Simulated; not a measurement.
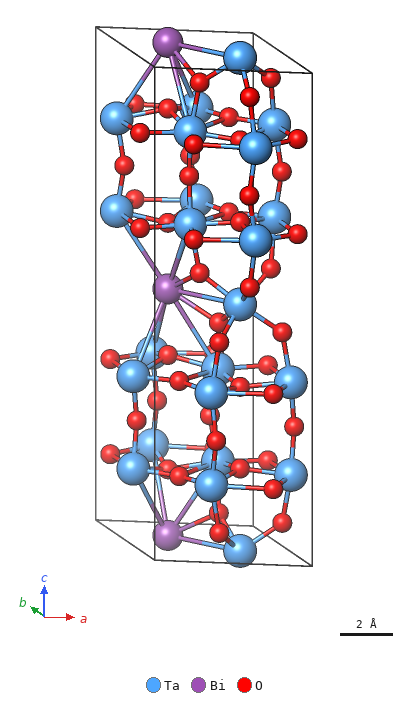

**Figure 1.** The input geometry (ball-and-stick view of the cell of the calculation, seen slightly off an axis).

## Run report: Ta7BiO19 (charge +1), field-gradient calculation (part 1 of 3)

System: Ta7BiO19 (P-6c2, 54 atoms in the cell, total charge +1).
Method: DFT, PBE, plane waves, PAW, no spin polarisation.

The structure derives from an entry of the Crystallography Open Database.

### Log
```
Ta, Bi: output.efg is read without spin–orbit coupling, which moves field gradients at and beside such atoms by some per cent and up to a factor of two; PAW files take it under magnetization.noncollinear and magnetization.spin_orbit
Engine: dft, aarch64-unknown-linux-gnu
Pseudopotentials: kind: paw
Pseudopotential: Ta, paw, valence charge 13, recommended cutoff 420 eV (normal), Ta.paw
Pseudopotential: Bi, paw, valence charge 15, recommended cutoff 420 eV (normal), Bi.paw
Pseudopotential: O, paw, valence charge 6, recommended cutoff 420 eV (normal), O.paw
Functional definition: PBE
  parameter kappa = 0.804
  parameter beta = 0.06672455060314922
  exchange = pbe_x(kappa = kappa, mu = beta*pi^2/3)
  correlation = pbe_c(beta = beta)
Crystal: 54 atoms, lattice volume = 671.052 Å³
Basis set: ecut = 420 eV, 13147 PW (Γ), exchange–correlation on 90×90×270 points (8 copies of the dense FFT grid, shifted against one another)
Bands: 274, of which v1, the nominal top of the filled ones, is band 220 counted from 1 (219 counted from 0)
Symmetry: 12 space group operations
Space group: P-6c2 (ITA 188), of the structure as read, at distance tolerance 8.8e-5 Å
k-points: 4 of 16 (time reversal used)
Non-local potential: Ta, projectors of the file, l = 0: 3, l = 1: 2, l = 2: 2, l = 3: 1
Non-local potential: Bi, projectors of the file, l = 0: 2, l = 1: 2, l = 2: 2, l = 3: 2
Non-local potential: O, projectors of the file, l = 0: 2, l = 1: 2, l = 2: 1
PAW form: soft (Blöchl's): semilocal exchange-correlation on the pseudo side does not see the compensation charge
PAW one-centre angular grid: Ta, 590 points (default); XC on 64 Gauss nodes
PAW one-centre angular grid: Bi, 590 points (default); XC on 64 Gauss nodes
PAW one-centre angular grid: O, 110 points (default); XC on 64 Gauss nodes
Initial density: superposition of atomic densities (neutral atoms scaled as one to the charged cell's electrons: chi_scale 0, normalization atom), corrected by the library's trained network
Initial wavefunctions: pseudopotential atomic-orbital guess
Functional: x = pbe(κ = 0.804, μ = 0.2195149727645171), c = pbe(β = 0.06672455060314922)
SCF iter   1: F=—  HF=-185467.926304 eV  |F-HF|=—  |Δ(HF+E_count)|=         —  Δρ=7.41e-3  dr2=6.09e-1  ethr=1.77e-3  ⟨swp⟩=6.0  Hψ=4015  notcnv=0  defer=130
preconditioner: auto → LDOS  [metal: Δε(μ)=0.043 eV  Ē_g=12.495 eV  σ=0.020 eV  W_gap=0.49  n_scr=202 (ndim 8)  ℏωp=25.9 eV  f_vac=0.107  D(μ)=17.14/eV (n_scr^D=108)  β→1.0]
SCF iter   2: F=—  HF=-185467.936955 eV  |F-HF|=—  |Δ(HF+E_count)|=   1.07e-2  Δρ=8.37e-3  dr2=5.29e-1  ethr=1.39e-4  ⟨swp⟩=3.0  Hψ=1984  notcnv=0  defer=184
SCF iter   3: F=—  HF=-185467.830348 eV  |F-HF|=—  |Δ(HF+E_count)|=   1.07e-1  Δρ=1.88e-3  dr2=5.01e-2  ethr=1.20e-4  ⟨swp⟩=2.2  Hψ=1542  notcnv=0  defer=184
SCF iter   4: F=—  HF=-185467.825498 eV  |F-HF|=—  |Δ(HF+E_count)|=   4.85e-3  Δρ=8.35e-4  dr2=6.18e-3  ethr=1.14e-5  ⟨swp⟩=2.2  Hψ=1253  notcnv=0  defer=184
SCF iter   5: F=—  HF=-185467.824866 eV  |F-HF|=—  |Δ(HF+E_count)|=   6.32e-4  Δρ=3.09e-4  dr2=8.62e-4  ethr=1.41e-6  ⟨swp⟩=2.0  Hψ=1373  notcnv=0  defer=184
SCF iter   6: F=—  HF=-185467.824727 eV  |F-HF|=—  |Δ(HF+E_count)|=   1.39e-4  Δρ=1.50e-4  dr2=1.70e-4  ethr=1.96e-7  ⟨swp⟩=2.0  Hψ=1526  notcnv=0  defer=184
SCF iter   7: F=—  HF=-185467.824688 eV  |F-HF|=—  |Δ(HF+E_count)|=   3.94e-5  Δρ=4.28e-5  dr2=1.49e-5  ethr=3.86e-8  ⟨swp⟩=2.0  Hψ=1430  notcnv=0  defer=184
SCF iter   8: F=—  HF=-185467.824452 eV  |F-HF|=—  |Δ(HF+E_count)|=   2.36e-4  Δρ=2.64e-5  dr2=5.82e-6  ethr=3.39e-9  ⟨swp⟩=2.5  Hψ=1617  notcnv=0  defer=184
SCF iter   9: F=—  HF=-185467.824452 eV  |F-HF|=—  |Δ(HF+E_count)|=   5.11e-7  Δρ=1.15e-5  dr2=1.32e-6  ethr=1.33e-9  ⟨swp⟩=2.0  Hψ=1350  notcnv=0  defer=184
SCF iter  10: F=—  HF=-185467.824452 eV  |F-HF|=—  |Δ(HF+E_count)|=   1.58e-7  Δρ=3.61e-6  dr2=1.18e-7  ethr=3.00e-10  ⟨swp⟩=2.0  Hψ=1349  notcnv=0  defer=184
SCF iter  11: F=-185467.824452 eV  HF=-185467.824452 eV  |F-HF|=7.19e-9  |Δ(HF+E_count)|=  4.95e-10  Δρ=1.20e-6  dr2=1.30e-8  ethr=2.28e-11  ⟨swp⟩=13.0  Hψ=5122  notcnv=0
SCF 1 converged in 11 iterations: F = -185467.824452 eV  dr2 = 1.30e-8
  greatest PAW one-centre occupation: 0.999 electrons in one spin orbital (limit 2), on the Ta atom at site 12 (counted from 0), in its partial waves of l = 0
```

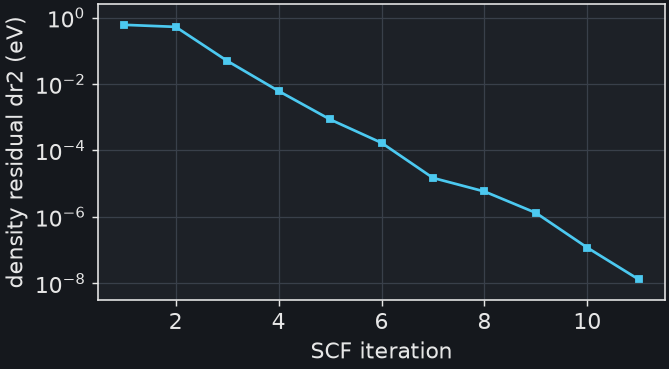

**Figure 2.** Convergence of the self-consistent field: density residual dr2 against the SCF iteration. The residual falls at every step.

```
SCF converged after 11 iterations
Free energy (F): -185467.824452 eV
Harris-Foulkes:  -185467.824452 eV  (|F-HF|=7.19e-9)
Internal energy: -185467.797865 eV  (E = F + TS)
E sigma→0 (E₀):  -185467.811158 eV
Entropy (-TS):   -0.026587 eV (-0.492 meV/atom)
Fermi energy:    8.785892 eV
--- Per-component energies (eV) ---
  E_band       = -3209.247001
  E_kinetic    = 12344.927649
  E_local      = -31559.030731  (includes V_loc(G=0)·N_el)
  E_nonlocal   = 3149.842578
  E_hartree    = 11536.352991
  E_xc         = -6148.660987
  E_vxc        = -6700.476543  (∫ρ·V_xc dr)
  E_paw        = -144890.436999  (= ΣΔE_a)
  E_vpaw       = -3517.310636  (= ΣTr[D̂ρ^β])
  E_aug_tail   = 0.094137  (compensation charges beyond the density's cutoff)
  E_ewald      = -29900.886503
  E_smearing   = -0.026587  (= −TS)
  E_closure    = 0.000000  (closes the sum)
  E_deformation_potential = 17.419021  (in the stress; not in F)
  Σ components = -185467.824452   (vs F -185467.824452, Δ=0.00e0)
--- Forces (eV/Å), atoms counted from 1 ---
  atom   1  Ta     0.00000000    -0.00000000    -0.00000000
  atom   2  Ta     0.00000000    -0.00000000     0.00000000
  atom   3  Ta     0.01283299    -0.21988407     0.05392068
  atom   4  Ta    -0.19684169     0.09882834    -0.05392068
  atom   5  Ta     0.18400870     0.12105573     0.05392068
  atom   6  Ta     0.01283299    -0.21988407    -0.05392068
  atom   7  Ta    -0.19684169     0.09882834     0.05392068
  atom   8  Ta     0.18400870     0.12105573    -0.05392068
  atom   9  Ta     0.19684169     0.09882834    -0.05392068
  atom  10  Ta    -0.18400870     0.12105573     0.05392068
  atom  11  Ta    -0.01283299    -0.21988407    -0.05392068
  atom  12  Ta     0.19684169     0.09882834     0.05392068
  atom  13  Ta    -0.18400870     0.12105573    -0.05392068
  atom  14  Ta    -0.01283299    -0.21988407     0.05392068
  atom  15  Bi    -0.00000000    -0.00000000    -0.00000000
  atom  16  Bi     0.00000000    -0.00000000    -0.00000000
  atom  17  O      0.10327318    -0.05090458    -0.02640631
  atom  18  O     -0.09572125    -0.06398490     0.02640631
  atom  19  O     -0.00755193     0.11488949    -0.02640631
  atom  20  O      0.10327318    -0.05090458     0.02640631
  atom  21  O     -0.09572125    -0.06398490    -0.02640631
  atom  22  O     -0.00755193     0.11488949     0.02640631
  atom  23  O      0.09572125    -0.06398490     0.02640631
  atom  24  O      0.00755193     0.11488949    -0.02640631
  atom  25  O     -0.10327318    -0.05090458     0.02640631
  atom  26  O      0.09572125    -0.06398490    -0.02640631
  atom  27  O      0.00755193     0.11488949     0.02640631
  atom  28  O     -0.10327318    -0.05090458    -0.02640631
  atom  29  O     -0.00000000     0.00000000     0.11468131
  atom  30  O     -0.00000000     0.00000000    -0.11468131
  atom  31  O      0.00000000     0.00000000    -0.11468131
  atom  32  O      0.00000000     0.00000000     0.11468131
  atom  33  O      0.00000000    -0.00000000    -0.18073509
  atom  34  O     -0.00000000    -0.00000000     0.18073509
  atom  35  O     -0.00000000    -0.00000000     0.18073509
  atom  36  O     -0.00000000    -0.00000000    -0.18073509
  atom  37  O      0.11693709    -0.05197614     0.00000000
  atom  38  O     -0.10348120    -0.07528242     0.00000000
  atom  39  O     -0.01345589     0.12725856     0.00000000
  atom  40  O      0.10348120    -0.07528242     0.00000000
  atom  41  O      0.01345589     0.12725856     0.00000000
  atom  42  O     -0.11693709    -0.05197614     0.00000000
  atom  43  O      0.09209850     0.03867820    -0.29011132
  atom  44  O     -0.01255295    -0.09909874     0.29011132
  atom  45  O     -0.07954555     0.06042054    -0.29011132
  atom  46  O      0.09209850     0.03867820     0.29011132
  atom  47  O     -0.01255295    -0.09909874    -0.29011132
  atom  48  O     -0.07954555     0.06042054     0.29011132
  atom  49  O      0.01255295    -0.09909874     0.29011132
  atom  50  O      0.07954555     0.06042054    -0.29011132
  atom  51  O     -0.09209850     0.03867820     0.29011132
  atom  52  O      0.01255295    -0.09909874    -0.29011132
  atom  53  O      0.07954555     0.06042054     0.29011132
  atom  54  O     -0.09209850     0.03867820    -0.29011132
  max |Σ_I F_I| component: 9.71e-17 eV/Å
--- Stress (GPa, compression-positive) ---
        6.112298       0.000000       0.000000
        0.000000       6.112298       0.000000
        0.000000       0.000000       7.437726
  P = ⅓ Tr σ = 6.5541 GPa (65.541 kbar)
--- PAW observables at the nuclei: V_zz in 10²¹ V/m², potentials from the cell's mean, atoms counted from 1 ---
  atom   1  Ta V_zz =    +0.332764   η = 0.0000   by run symmetry: allowed   C_q = +25.5065 MHz
            electrostatic potential = -14487.996470 V   contact ρ = 8154536.190767 e/Å³
  atom   2  Ta V_zz =    +0.332764   η = 0.0000   by run symmetry: allowed   C_q = +25.5065 MHz
            electrostatic potential = -14487.996470 V   contact ρ = 8154536.190767 e/Å³
  atom   3  Ta V_zz =   +30.398332   η = 0.2599   by run symmetry: allowed   C_q = +2330.0400 MHz
            electrostatic potential = -14488.217894 V   contact ρ = 8154530.846573 e/Å³
  atom   4  Ta V_zz =   +30.398332   η = 0.2599   by run symmetry: allowed   C_q = +2330.0400 MHz
            electrostatic potential = -14488.217894 V   contact ρ = 8154530.846619 e/Å³
  atom   5  Ta V_zz =   +30.398332   η = 0.2599   by run symmetry: allowed   C_q = +2330.0400 MHz
            electrostatic potential = -14488.217894 V   contact ρ = 8154530.846539 e/Å³
  atom   6  Ta V_zz =   +30.398332   η = 0.2599   by run symmetry: allowed   C_q = +2330.0400 MHz
            electrostatic potential = -14488.217894 V   contact ρ = 8154530.846573 e/Å³
  atom   7  Ta V_zz =   +30.398332   η = 0.2599   by run symmetry: allowed   C_q = +2330.0400 MHz
            electrostatic potential = -14488.217894 V   contact ρ = 8154530.846619 e/Å³
  atom   8  Ta V_zz =   +30.398332   η = 0.2599   by run symmetry: allowed   C_q = +2330.0400 MHz
            electrostatic potential = -14488.217894 V   contact ρ = 8154530.846539 e/Å³
  atom   9  Ta V_zz =   +30.398332   η = 0.2599   by run symmetry: allowed   C_q = +2330.0400 MHz
            electrostatic potential = -14488.217894 V   contact ρ = 8154530.846619 e/Å³
  atom  10  Ta V_zz =   +30.398332   η = 0.2599   by run symmetry: allowed   C_q = +2330.0400 MHz
            electrostatic potential = -14488.217894 V   contact ρ = 8154530.846539 e/Å³
  atom  11  Ta V_zz =   +30.398332   η = 0.2599   by run symmetry: allowed   C_q = +2330.0400 MHz
            electrostatic potential = -14488.217894 V   contact ρ = 8154530.846573 e/Å³
  atom  12  Ta V_zz =   +30.398332   η = 0.2599   by run symmetry: allowed   C_q = +2330.0400 MHz
            electrostatic potential = -14488.217894 V   contact ρ = 8154530.846619 e/Å³
  atom  13  Ta V_zz =   +30.398332   η = 0.2599   by run symmetry: allowed   C_q = +2330.0400 MHz
            electrostatic potential = -14488.217894 V   contact ρ = 8154530.846539 e/Å³
  atom  14  Ta V_zz =   +30.398332   η = 0.2599   by run symmetry: allowed   C_q = +2330.0400 MHz
            electrostatic potential = -14488.217894 V   contact ρ = 8154530.846573 e/Å³
  atom  15  Bi V_zz =    +7.089394   η = 0.0000   by run symmetry: allowed   C_q = -88.4531 MHz
            electrostatic potential = -17829.769586 V   contact ρ = 17906894.324541 e/Å³
  atom  16  Bi V_zz =    +7.089394   η = 0.0000   by run symmetry: allowed   C_q = -88.4531 MHz
            electrostatic potential = -17829.769586 V   contact ρ = 17906894.324541 e/Å³
  atom  17  O  V_zz =    +2.309596   η = 0.5977   by run symmetry: allowed   C_q = -1.4285 MHz
            electrostatic potential = -627.410436 V   contact ρ = 2156.950823 e/Å³
  atom  18  O  V_zz =    +2.309596   η = 0.5977   by run symmetry: allowed   C_q = -1.4285 MHz
            electrostatic potential = -627.410436 V   contact ρ = 2156.950823 e/Å³
  atom  19  O  V_zz =    +2.309596   η = 0.5977   by run symmetry: allowed   C_q = -1.4285 MHz
            electrostatic potential = -627.410436 V   contact ρ = 2156.950823 e/Å³
  atom  20  O  V_zz =    +2.309596   η = 0.5977   by run symmetry: allowed   C_q = -1.4285 MHz
            electrostatic potential = -627.410436 V   contact ρ = 2156.950823 e/Å³
  atom  21  O  V_zz =    +2.309596   η = 0.5977   by run symmetry: allowed   C_q = -1.4285 MHz
            electrostatic potential = -627.410436 V   contact ρ = 2156.950823 e/Å³
  atom  22  O  V_zz =    +2.309596   η = 0.5977   by run symmetry: allowed   C_q = -1.4285 MHz
            electrostatic potential = -627.410436 V   contact ρ = 2156.950823 e/Å³
  atom  23  O  V_zz =    +2.309596   η = 0.5977   by run symmetry: allowed   C_q = -1.4285 MHz
            electrostatic potential = -627.410436 V   contact ρ = 2156.950823 e/Å³
  atom  24  O  V_zz =    +2.309596   η = 0.5977   by run symmetry: allowed   C_q = -1.4285 MHz
            electrostatic potential = -627.410436 V   contact ρ = 2156.950823 e/Å³
  atom  25  O  V_zz =    +2.309596   η = 0.5977   by run symmetry: allowed   C_q = -1.4285 MHz
            electrostatic potential = -627.410436 V   contact ρ = 2156.950823 e/Å³
  atom  26  O  V_zz =    +2.309596   η = 0.5977   by run symmetry: allowed   C_q = -1.4285 MHz
            electrostatic potential = -627.410436 V   contact ρ = 2156.950823 e/Å³
  atom  27  O  V_zz =    +2.309596   η = 0.5977   by run symmetry: allowed   C_q = -1.4285 MHz
            electrostatic potential = -627.410436 V   contact ρ = 2156.950823 e/Å³
  atom  28  O  V_zz =    +2.309596   η = 0.5977   by run symmetry: allowed   C_q = -1.4285 MHz
            electrostatic potential = -627.410436 V   contact ρ = 2156.950823 e/Å³
  atom  29  O  V_zz =    -1.634200   η = 0.0000   by run symmetry: allowed   C_q = +1.0108 MHz
            electrostatic potential = -627.354043 V   contact ρ = 2156.375053 e/Å³
  atom  30  O  V_zz =    -1.634200   η = 0.0000   by run symmetry: allowed   C_q = +1.0108 MHz
            electrostatic potential = -627.354043 V   contact ρ = 2156.375053 e/Å³
  atom  31  O  V_zz =    -1.634200   η = 0.0000   by run symmetry: allowed   C_q = +1.0108 MHz
            electrostatic potential = -627.354043 V   contact ρ = 2156.375053 e/Å³
  atom  32  O  V_zz =    -1.634200   η = 0.0000   by run symmetry: allowed   C_q = +1.0108 MHz
            electrostatic potential = -627.354043 V   contact ρ = 2156.375053 e/Å³
  atom  33  O  V_zz =    -0.791035   η = 0.0000   by run symmetry: allowed   C_q = +0.4893 MHz
            electrostatic potential = -627.157453 V   contact ρ = 2156.505635 e/Å³
  atom  34  O  V_zz =    -0.791035   η = 0.0000   by run symmetry: allowed   C_q = +0.4893 MHz
            electrostatic potential = -627.157453 V   contact ρ = 2156.505635 e/Å³
  atom  35  O  V_zz =    -0.791035   η = 0.0000   by run symmetry: allowed   C_q = +0.4893 MHz
            electrostatic potential = -627.157453 V   contact ρ = 2156.505635 e/Å³
  atom  36  O  V_zz =    -0.791035   η = 0.0000   by run symmetry: allowed   C_q = +0.4893 MHz
            electrostatic potential = -627.157453 V   contact ρ = 2156.505635 e/Å³
  atom  37  O  V_zz =    +1.487107   η = 0.6352   by run symmetry: allowed   C_q = -0.9198 MHz
            electrostatic potential = -627.460925 V   contact ρ = 2157.377253 e/Å³
  atom  38  O  V_zz =    +1.487107   η = 0.6352   by run symmetry: allowed   C_q = -0.9198 MHz
            electrostatic potential = -627.460925 V   contact ρ = 2157.377253 e/Å³
  atom  39  O  V_zz =    +1.487107   η = 0.6352   by run symmetry: allowed   C_q = -0.9198 MHz
            electrostatic potential = -627.460925 V   contact ρ = 2157.377253 e/Å³
  atom  40  O  V_zz =    +1.487107   η = 0.6352   by run symmetry: allowed   C_q = -0.9198 MHz
            electrostatic potential = -627.460925 V   contact ρ = 2157.377253 e/Å³
  atom  41  O  V_zz =    +1.487107   η = 0.6352   by run symmetry: allowed   C_q = -0.9198 MHz
            electrostatic potential = -627.460925 V   contact ρ = 2157.377253 e/Å³
  atom  42  O  V_zz =    +1.487107   η = 0.6352   by run symmetry: allowed   C_q = -0.9198 MHz
            electrostatic potential = -627.460925 V   contact ρ = 2157.377253 e/Å³
  atom  43  O  V_zz =    -2.263813   η = 0.8241   by run symmetry: allowed   C_q = +1.4002 MHz
            electrostatic potential = -627.221000 V   contact ρ = 2157.428904 e/Å³
  atom  44  O  V_zz =    -2.263813   η = 0.8241   by run symmetry: allowed   C_q = +1.4002 MHz
            electrostatic potential = -627.221000 V   contact ρ = 2157.428904 e/Å³
  atom  45  O  V_zz =    -2.263813   η = 0.8241   by run symmetry: allowed   C_q = +1.4002 MHz
            electrostatic potential = -627.221000 V   contact ρ = 2157.428904 e/Å³
  atom  46  O  V_zz =    -2.263813   η = 0.8241   by run symmetry: allowed   C_q = +1.4002 MHz
            electrostatic potential = -627.221000 V   contact ρ = 2157.428904 e/Å³
  atom  47  O  V_zz =    -2.263813   η = 0.8241   by run symmetry: allowed   C_q = +1.4002 MHz
            electrostatic potential = -627.221000 V   contact ρ = 2157.428904 e/Å³
  atom  48  O  V_zz =    -2.263813   η = 0.8241   by run symmetry: allowed   C_q = +1.4002 MHz
            electrostatic potential = -627.221000 V   contact ρ = 2157.428904 e/Å³
  atom  49  O  V_zz =    -2.263813   η = 0.8241   by run symmetry: allowed   C_q = +1.4002 MHz
            electrostatic potential = -627.221000 V   contact ρ = 2157.428904 e/Å³
  atom  50  O  V_zz =    -2.263813   η = 0.8241   by run symmetry: allowed   C_q = +1.4002 MHz
            electrostatic potential = -627.221000 V   contact ρ = 2157.428904 e/Å³
  atom  51  O  V_zz =    -2.263813   η = 0.8241   by run symmetry: allowed   C_q = +1.4002 MHz
            electrostatic potential = -627.221000 V   contact ρ = 2157.428904 e/Å³
  atom  52  O  V_zz =    -2.263813   η = 0.8241   by run symmetry: allowed   C_q = +1.4002 MHz
            electrostatic potential = -627.221000 V   contact ρ = 2157.428904 e/Å³
  atom  53  O  V_zz =    -2.263813   η = 0.8241   by run symmetry: allowed   C_q = +1.4002 MHz
            electrostatic potential = -627.221000 V   contact ρ = 2157.428904 e/Å³
  atom  54  O  V_zz =    -2.263813   η = 0.8241   by run symmetry: allowed   C_q = +1.4002 MHz
            electrostatic potential = -627.221000 V   contact ρ = 2157.428904 e/Å³
--- Band table (eV) ---
```

Time and hardware: the run behind this (54 atoms in its input) took 3.1 min of wall time on one thread of Arm Neoverse V1. The command was `dft run input.yaml --threads 1 --pin off --max-ram 3072MiB --backend cpu --events-out ev --progress --plain --runs-dir out`. The host was shared, and the program was a development build.
